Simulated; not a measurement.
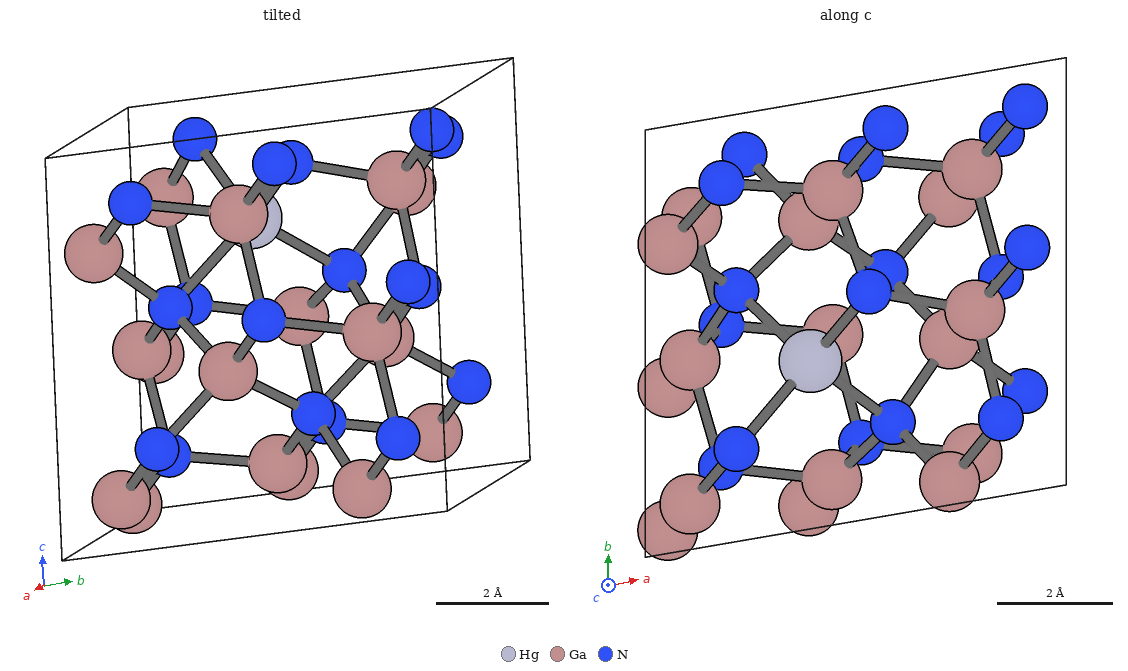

An orthographic ball-and-stick view of the structure, slightly off an axis and along the c axis. The edges of the simulation cell are marked.

- The solid is Ga$_{17}$HgN$_{18}$.
- The structure has R3m (No. 160) symmetry and a rhombohedral (trigonal R) lattice.
- One cell contains 17 Ga, 1 Hg, 18 N, 36 atoms in all.
- Around each Hg lie four N in a tetrahedral arrangement at about 2.2 Å. About every Ga there are four N in a tetrahedral arrangement at about 1.9 to 2.0 Å.
- Numbers of contacts at bonding distance: N 4.
- The bonds build a three-dimensional framework.

It goes back to a structure listed in the Materials Project, repeated into a supercell with a point defect put in. The atoms were relaxed in a fixed cell with DFT PBE, scalar-relativistic, plane waves, PAW.

The PBE relaxation behind this (36 atoms in its input) took 58 s (wall time) on 8 threads of Arm Neoverse V2, with a peak memory of 1.9 GiB. The host was shared, and the program was a development build.
